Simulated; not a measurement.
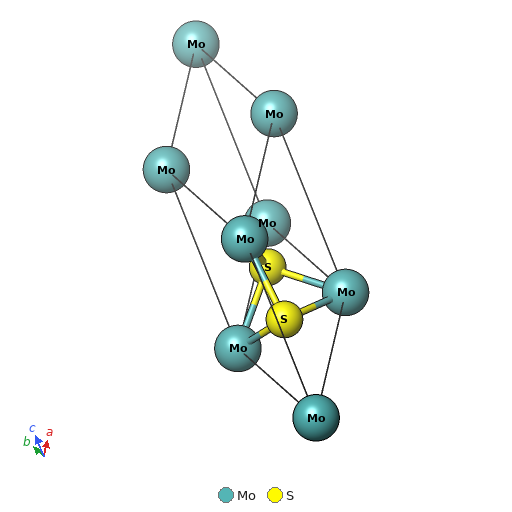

System: interstitial (added H) in MoS₂. The picture shows the cell.

The given structure:
```yaml
crystal:
  lattice:
    - [1.59260, 0.91950, 7.43830]
    - [-1.59260, 0.91950, 7.43830]
    - [0.00000, -1.83900, 7.43830]
  atoms:
    - { symbol: Mo, position: [0.99980, 0.99980, 0.99980] }
    - { symbol: S, position: [0.40310, 0.40310, 0.40310] }
    - { symbol: S, position: [0.26310, 0.26310, 0.26310] }
```

Computed with an electronic-structure code: charge states of a point defect in a periodic supercell, each relaxed, energies over the elements' standard states with the Fermi level at the host's valence band top, point-charge and potential alignment terms added, no band filling term, levels over that top; plane waves with PAW datasets; energies extrapolated to zero smearing. Level: PBE, allowed.

```json
{"setting": "host atoms in supercell", "value": "39"}
{"setting": "wave cutoff", "value": "420 eV"}
{"setting": "k mesh", "value": "2×2×2"}
{"setting": "occupations", "value": "Gaussian"}
{"setting": "smearing width", "value": "0.01 eV"}
{"setting": "k shift", "value": "(0.5, 0.5, 0.5) (mesh steps)"}
{"setting": "start displacement", "value": "0 Å"}
{"setting": "defect kind", "value": "interstitial"}
{"setting": "added element", "value": "H"}
{"setting": "defect place", "value": "(0.5, 0.5312, 0.5312) (fraction of the host cell vector)"}
{"setting": "host gap", "value": "1.452 eV"}
{"setting": "static dielectric xx yy zz", "value": "(12.87, 12.87, 3.27)"}
```

Predict the formation energy of each charge state against the Fermi level.

The stable charge changes at 1.06 eV (+1/0) and 1.14 eV (0/−1) above the valence band top. Of the charges run, the lowest is +1 at the valence band top, +1 at mid-gap and −1 at the conduction band bottom, 1.45 eV higher. With the Fermi level at mid-gap the formation energy is 1.3 eV against the elements' standard states.

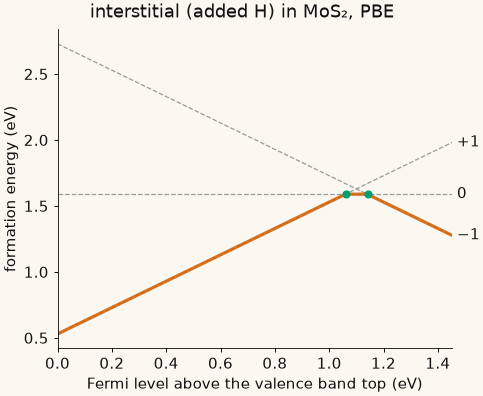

The thick line follows the lowest charge state; the axis spans the host's computed gap.

Note: a crossing between the sampled k points may be missed; charged cell in a neutralising background; coarse k mesh; potential alignment in doubt; small supercell; symmetry that the supercell leaves at the site kept.

Wall-clock times: PBE single point (39 atoms), 65 s on 4 threads of AMD EPYC (Zen 3); PBE relaxation (3 runs, 40 atoms), 2.3 to 15 min each on 4 threads of Intel Xeon 6975P-C (Granite Rapids). Launch command: `dft run input.yaml --threads 4 --pin off --max-ram 10240MiB --backend cpu --events-out ev --progress --plain --runs-dir out`. The times give a sense of scale, and aren't a controlled comparison. The machines were shared, and the program was a development build.
